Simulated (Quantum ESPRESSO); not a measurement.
# A series of single points on Co

System: Co (Im-3m, 1 atom in the cell).
Method: Kohn-Sham DFT of a periodic cell, PBE, SSSP 1.3 efficiency PBE, spin-polarised (Quantum ESPRESSO 7.5).

The 7 runs differ only in the geometry, by an even scaling of the cell at fixed fractional positions. The structure derives from a Materials Project entry.

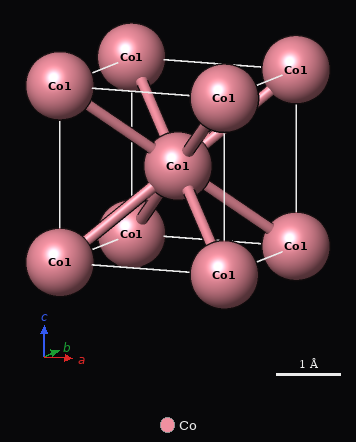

Figure 1. The structure of run 4 (ball-and-stick view of the cell 2 times as large as that of the calculation, set on its symmetry axes, seen slightly off an axis; atoms are numbered from 1 in the order of the input).

**Input of run 4**
```
&CONTROL
  calculation = 'scf'
  prefix = 'pwscf'
  outdir = './tmp'
  pseudo_dir = './pseudo'
  tprnfor = .true.
  tstress = .true.
  disk_io = 'nowf'
/
&SYSTEM
  ibrav = 0
  nat = 1
  ntyp = 1
  ecutwfc = 55
  ecutrho = 440
  nbnd = 18
  occupations = 'smearing'
  smearing = 'fd'
  degauss = 0.00367493
  nspin = 2
  starting_magnetization(1) = 0.1176
/
&ELECTRONS
  conv_thr = 2d-10
  electron_maxstep = 120
  mixing_beta = 0.3
/
ATOMIC_SPECIES
Co    58.9332 Co_pbe_v1.2.uspp.F.UPF
CELL_PARAMETERS angstrom
  -1.4023200000    1.4023200000    1.4023200000
   1.4023200000   -1.4023200000    1.4023200000
   1.4023200000    1.4023200000   -1.4023200000
ATOMIC_POSITIONS crystal
Co     0.0000000000    0.0000000000    0.0000000000
K_POINTS automatic
13 13 13 0 0 0
```

Command:
```bash
OMP_NUM_THREADS=1 pw.x -in pw.in > pw.out
```

Run 3 differs from it as follows:
```diff
-  -1.4023200000    1.4023200000    1.4023200000
-   1.4023200000   -1.4023200000    1.4023200000
-   1.4023200000    1.4023200000   -1.4023200000
+  -1.3929081728    1.3929081728    1.3929081728
+   1.3929081728   -1.3929081728    1.3929081728
+   1.3929081728    1.3929081728   -1.3929081728
```

**Results, with one run withheld**

| run | volume per atom (Å³) | free energy per atom, from the lowest run given (meV) | pressure (GPa) |
| --- | --- | --- | --- |
| 1 | 10.369 | 31.15 | 15.23 |
| 2 | 10.589 | 13.81 | 9.65 |
| 3 | 10.810 | ? | ? |
| 4 | 11.031 | 0.00 | 0.43 |
| 5 | 11.251 | 1.75 | −3.27 |
| 6 | 11.472 | 8.30 | −6.51 |
| 7 | 11.692 | 19.09 | −9.44 |

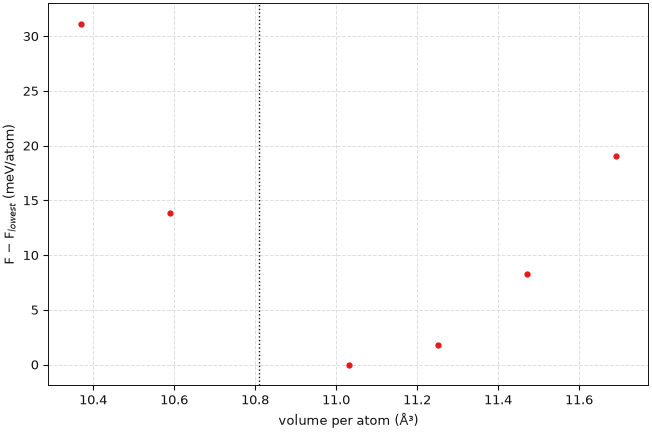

Figure 2. Free energy per atom of the runs given; the dotted line marks run 3.

Estimate the energy of run 3 from the others.

A cubic polynomial in V^(−2/3) (the Birch–Murnaghan form), fitted to the 6 runs given, misses them by at most 0.04 meV per atom. With x = V^(−2/3) − 0.20156 Å⁻², it reads F = −0.082088 + 134.55 x + 3.7759e+05 x² + 1.7856e+06 x³ (meV per atom). At run 3 it gives 3.72 meV per atom, and the run itself gives 3.74. The slope of the fit gives a pressure −dF/dV of 4.92 GPa there, and the run prints 4.72 GPa. The two needn't agree exactly: the fit is approximate, and the printed stress is taken on a finite basis. The fit has its minimum at 11.065 Å³ per atom, where V d²F/dV² gives 197 GPa: the bulk modulus at this level, since symmetry fixes the shape and the positions.

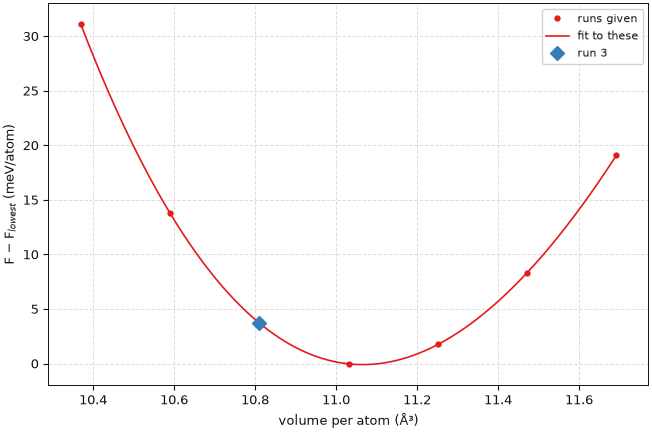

Figure 3. The fit and the withheld run.

**Some lines of the output (run 3)**
```
[...]
     total energy              =    -298.43533600 Ry
     total energy              =    -298.48173064 Ry
     total energy              =    -298.48291296 Ry
     total energy              =    -298.48333954 Ry
     total energy              =    -298.48336154 Ry
     total energy              =    -298.48336530 Ry
     total energy              =    -298.48337261 Ry
     total energy              =    -298.48337266 Ry
     total energy              =    -298.48337274 Ry
     the Fermi energy is    18.9552 ev
!    total energy              =    -298.48337277 Ry
     The total energy is F=E-TS. E is the sum of the following terms:
     Computing stress (Cartesian axis) and pressure
          total   stress  (Ry/bohr**3)                   (kbar)     P=       47.23
```

Time and hardware: 7 timed runs behind this (PBE single point) took 21 to 24 s of wall time each (median 21 s), on one thread of Intel Xeon Platinum 8488C (Sapphire Rapids). The hosts were shared, so the times are rough.
